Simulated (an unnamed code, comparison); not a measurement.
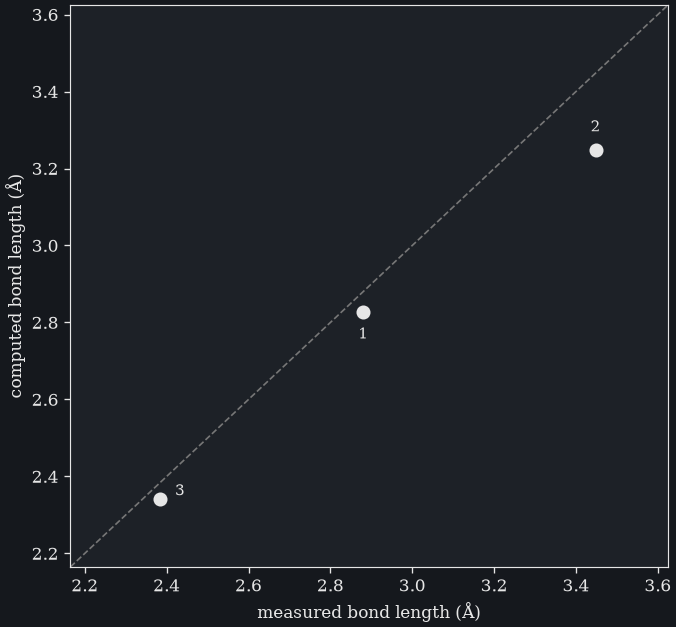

The figure shows the comparison of calculated and measured values of the bond length for LaOBiS₂, space group P4/nmm (No. 129). The dashed line marks perfect agreement. Points: 1 = Bi-S1(c) no.4; 2 = S1(c)-Bi no.7; 3 = La-O no.1.

How it was computed, with the unnamed code: density functional and related methods for the ideal system with static nuclei, beside a published experiment.

measurement temperature 300 K; method LDA; wave cutoff 420 eV; k mesh 8x8x2.

The measurement: synchrotron powder XRD, Rietveld; powder.

Q: How well does the calculation follow the measurement?

A: The mean deviation, computed less measured, is −0.098 Å and the mean absolute deviation 0.098 Å; every computed value is too low.

Q: Which value is missed most?

A: The largest miss is that of S1(c)-Bi no.7: 3.249 computed against 3.448 Å measured.

Note: about the measurement of Bi-S1(c) no.4: powder contains 6.8 mass% La2O2S as impurity; same bond, from Bi to its four in-plane S1 neighbours; about the measurement of S1(c)-Bi no.7: powder contains 6.8 mass% La2O2S as impurity; same distance, from Bi to the single S1 of the neighbouring Bi–S plane; about the measurement of La-O no.1: powder contains 6.8 mass% La2O2S as impurity; same bond, with four equal La–O neighbours.

Notes kept with the whole set of runs made for this paper; some concern runs or levels that aren't shown here:
- Levels not marked +SOC leave out spin-orbit coupling, which matters for the bands of elements this heavy.
- Cells, moduli and phonons were computed without spin-orbit coupling.
- Plain PBE (with or without D3, U or spin-orbit coupling) is not among the levels shown.
- Finished on this crystal but giving none of the quantities compared: r2SCAN, PBEsol+SOC.

Wall-clock times with 10 atoms in the input, where recorded: LDA single point (2 runs), 7.8 to 65 s each; PBEsol single point (2 runs), 9.8 s to 1.7 min each; LDA cell relaxation, 2 min; PBEsol cell relaxation, 2 min. They ran on 4 threads of Intel Xeon at 2.5 GHz (Skylake/Cascade Lake). Launch command: `dft run input.yaml --threads 4 --pin off --max-ram 10240MiB --backend cpu --events-out ev --progress --plain --runs-dir out`. Each time covers all that its run computed. The hosts were shared with other jobs. The unnamed code was a development build.
